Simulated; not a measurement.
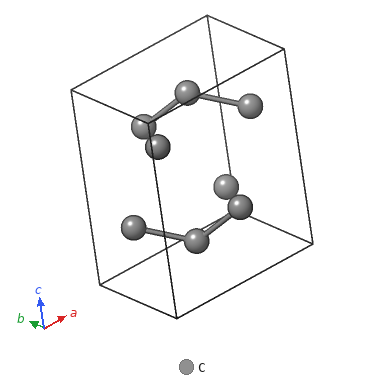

System: C, space group R-3m (No. 166). The picture shows the cell.

Structure:
```
CELL_PARAMETERS angstrom
1.39167 2.44487 -3.33730
1.39167 -2.44487 -3.33730
-2.84293 0.00000 -3.31411
ATOMIC_POSITIONS crystal
C 0.91662 0.41662 0.66662
C 0.41662 0.91662 0.66662
C 0.91662 0.91662 0.16662
C 0.41662 0.41662 0.16662
C 0.08338 0.58338 0.33338
C 0.58338 0.08338 0.33338
C 0.08338 0.08338 0.83338
C 0.58338 0.58338 0.83338
```

How it was computed, with an electronic-structure code: one atom of a crystal moved along a line, all else fixed, by plane-wave density functional theory with PAW datasets, free energies less that of the undisturbed cell, pressure positive in compression; scalar-relativistic. Level: LDA, no spin polarisation.

wave cutoff 420 eV; k mesh 8×8×8; occupations Gaussian; smearing width 0.05 eV; k shift (0, 0, 0) (mesh steps); start relaxed; moved atom 1; direction (0, −1, 0) (Cartesian unit vector).

The points at displacement −0.225, −0.075, 0.15 and 0.3 follow from computed ones by symmetry.

What does the calculation give for the energy change, force along the direction (sum over moved atoms) and pressure against displacement? The displacement takes the values −0.3000, −0.2250, −0.1500, −0.0750, 0.0000, 0.0375, 0.0750, 0.1125, 0.1500, 0.1875, 0.2250, 0.2625, 0.3000 Å.

The energy rises on both sides of the starting structure, which is therefore a minimum along this path. The energy change is 3.16 eV/cell at displacement −0.3000 Å and 3.16 eV/cell at 0.3000 Å; the lowest computed point is at displacement 0.0000 Å (0.00 eV/cell). The force along the direction (sum over moved atoms) falls from 22.6 eV/Å at displacement −0.3000 Å to −22.6 eV/Å at 0.3000 Å, and changes sign near 0.000 Å. The pressure goes from 12.1 GPa at displacement −0.3000 Å to 12.1 GPa at 0.3000 Å, not monotonically, with a low of 0.0 GPa at 0.0000 Å. The harmonic force constant k (E = k x²/2 near the start) is 65.1 eV/Å².

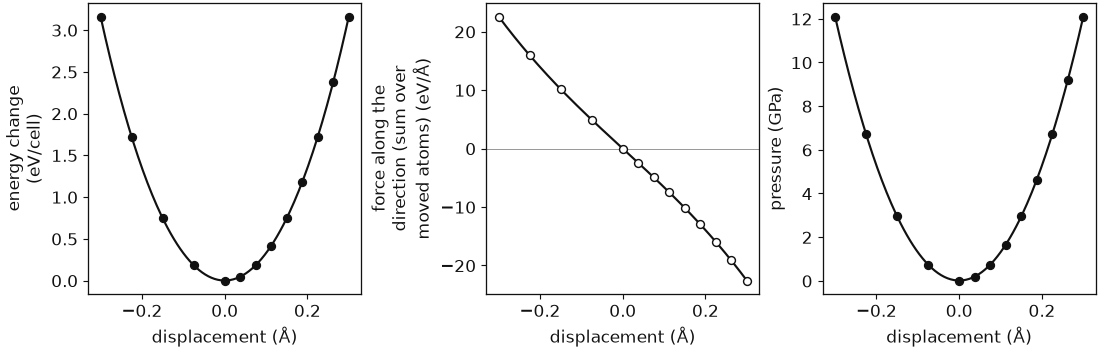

Cost: 9 of the runs behind this (LDA single point; inputs of 8 atoms) took 4.8 to 25 s of wall time each (median 14 s), on one thread of virtual AMD Turin (Zen 5). Launch command: `dft run input.yaml --threads 1 --pin off --max-ram 2560MiB --backend cpu --events-out ev --progress --plain --runs-dir out`. The hosts were shared, so the times are rough. The program was a development build.
